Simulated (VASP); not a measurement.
System In3GaN4 (space group P3m1, No. 156); source of the atomic positions: a cell listed in the Materials Project, as set up for an electronic-structure calculation.

```cif
data_structure
_symmetry_space_group_name_H-M 'P 1'
_symmetry_Int_Tables_number 1
_cell_length_a 3.4929
_cell_length_b 3.4929
_cell_length_c 11.3549
_cell_angle_alpha 90.000
_cell_angle_beta 90.000
_cell_angle_gamma 120.000
_cell_volume 119.97
loop_
_atom_site_label
_atom_site_type_symbol
_atom_site_fract_x
_atom_site_fract_y
_atom_site_fract_z
_atom_site_occupancy
In1 In 0.33333 0.66667 0.49052 1
In2 In 0.33333 0.66667 0.00844 1
In3 In 0.00000 0.00000 0.74955 1
Ga1 Ga 0.00000 0.00000 0.24674 1
N1 N 0.33333 0.66667 0.81631 1
N2 N 0.33333 0.66667 0.29641 1
N3 N 0.00000 0.00000 0.55810 1
N4 N 0.00000 0.00000 0.07472 1
```

Describe the stacking along c, with columns A (0, 0), B (1/3, 2/3), C (2/3, 1/3) of the hexagonal mesh.

In(B) – N(A) – Ga(A) – N(B) – In(B) – N(A) – In(A) – N(B) (eight layers in 11.35 Å).

N layers alone: ABAB, the hexagonal close-packed type.

Ga: one tetrahedral site; In: three tetrahedral sites, counted in one hexagonal cell.

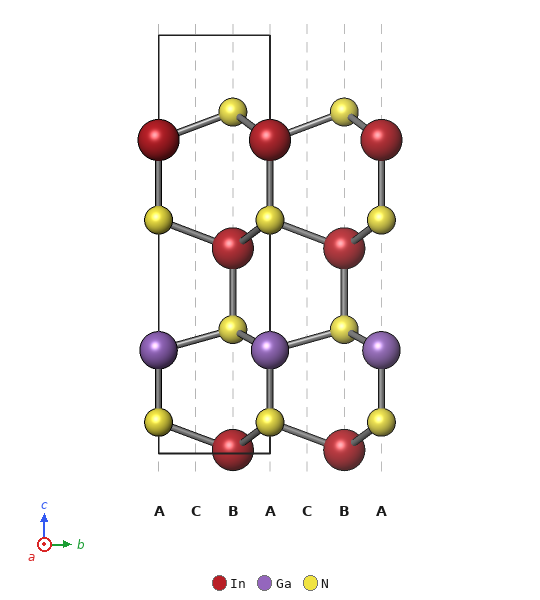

The picture looks along a close-packed row of the hexagonal mesh; c points upwards. The dashed lines mark the three columns A (0, 0), B (1/3, 2/3) and C (2/3, 1/3). The sequence starts with the first layer at or above the cell's origin.

Run time: the PBE single point behind this (8 atoms in its input) took 3.1 min on one MPI rank of Intel Xeon Platinum 8375C (Ice Lake). Launch command: `mpirun -np 1 vasp_std > vasp.out`. The host was shared with other jobs, which can slow a run.
